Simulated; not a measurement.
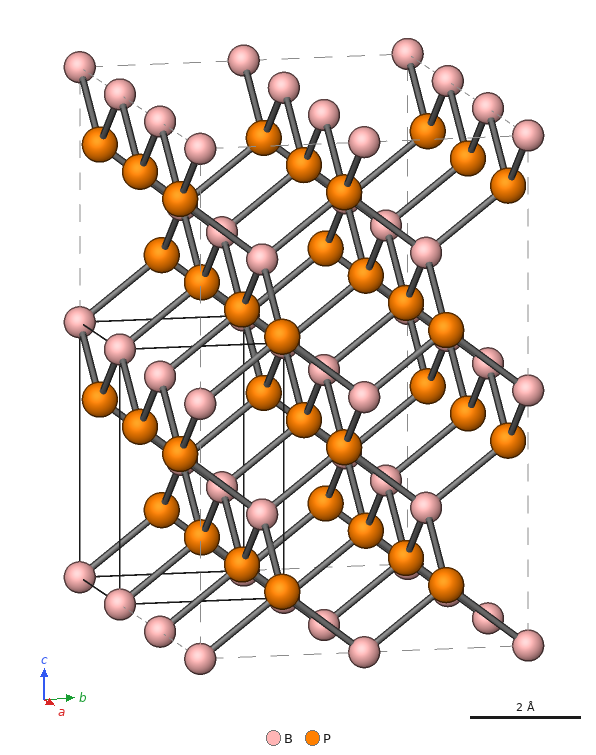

View slightly off an axis, drawn as a ball-and-stick model. 3×2×2 cells are drawn; the solid outline is the conventional unit cell.

BP, space group I-4m2 (No. 119), a = 3.08 Å, b = 3.08 Å, c = 4.72 Å, α = 90.00°, β = 90.00°, γ = 90.00°.

Method used: DFT r2SCAN, scalar-relativistic, plane waves, PAW. It ran with plane-wave cutoff 500 eV, k-points about 0.24 Å⁻¹ apart, Gaussian smearing of 0.05 eV, no spin polarisation.

**Predict the gap.**

A semiconductor at this level, with a gap of 0.71 eV on the k-mesh (the true edges may lie between mesh points, so the gap can be somewhat smaller).

**What is the computed pressure?**

The computed pressure is 7.5 GPa (compressed: it would expand). The stress isn't hydrostatic: its largest component is 16.3 GPa in size.

Provenance: a structure as deposited in the Crystallography Open Database. The cell was then strained or its atoms displaced on purpose. It went into a calculation with the program.

At this level of theory the run's own cell isn't at rest (compressed, at 8 GPa), so its distances can differ from those at equilibrium, the more so the softer the solid.

The r2SCAN single point behind this (2 atoms in its input) took 8.2 s (wall time) on one thread of Intel Xeon at 2.7 GHz, with a peak memory of 0.4 GiB. Launch command: `dft run input.yaml --threads 1 --pin off --max-ram 2560MiB --backend cpu --events-out ev --progress --plain --runs-dir out`. The host was shared, so the time is rough. The program was a development build.
